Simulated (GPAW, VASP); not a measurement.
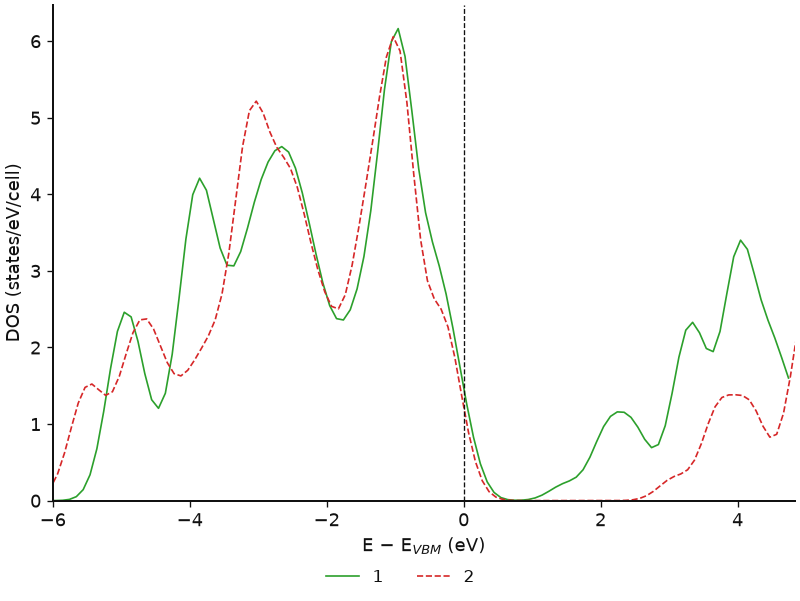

Total densities of states of cubic perovskite-type KNbO3, space group Pm-3m, 5 atoms in the cell (cubic a = 4.029 Å), by two methods on the same cell. The DOS curves are built from the levels of the k mesh with Gaussians 0.55 eV wide, which also blur the band edges; ripples of that width can come from the mesh. Each is counted from its own valence-band top.

**Which curve is which? The methods: TASK+U (3.5 eV) (GPAW), LDA (VASP).**

1 is LDA (VASP); 2 is TASK+U (3.5 eV) (GPAW). LDA (VASP) gives a gap of 1.43 eV and TASK+U (3.5 eV) (GPAW) gives a gap of 3.03 eV.

Settings. LDA (VASP): VASP PAW LDA potentials, release 64 (Nb_pv, K_sv, O), no spin polarisation, no spin-orbit coupling, 7×7×7 k mesh, 520 eV cutoff, Gaussian smearing of 0.05 eV (VASP 6.6.1). TASK+U (3.5 eV) (GPAW): Nb d U = 3.5 eV, GPAW PAW data sets (gpaw-data 1.2.1), collinear spin, ferromagnetic start that ends with little or no moment, no spin-orbit coupling, 6×6×6 k mesh, 800 eV cutoff, Fermi-Dirac smearing of 0.05 eV (GPAW).

Gaps are the smallest over all k points computed. The two runs differ in program as well. The cell is at 8 GPa in TASK+U (3.5 eV) (GPAW) and −6 GPa in LDA (VASP). KNbO3 is cubic only at high temperature; at room temperature it is distorted. TASK+U (3.5 eV) (GPAW): the PAW data sets were made with another functional. An odd mesh through Γ misses points on the zone boundary, where band edges often lie. LDA, GGA and most meta-GGA functionals understate gaps.

Wall times: TASK+U single point in GPAW, 6.1 min on one thread of Arm Neoverse V1. Each time covers all that its run computed. The hosts were shared, so the times are rough.
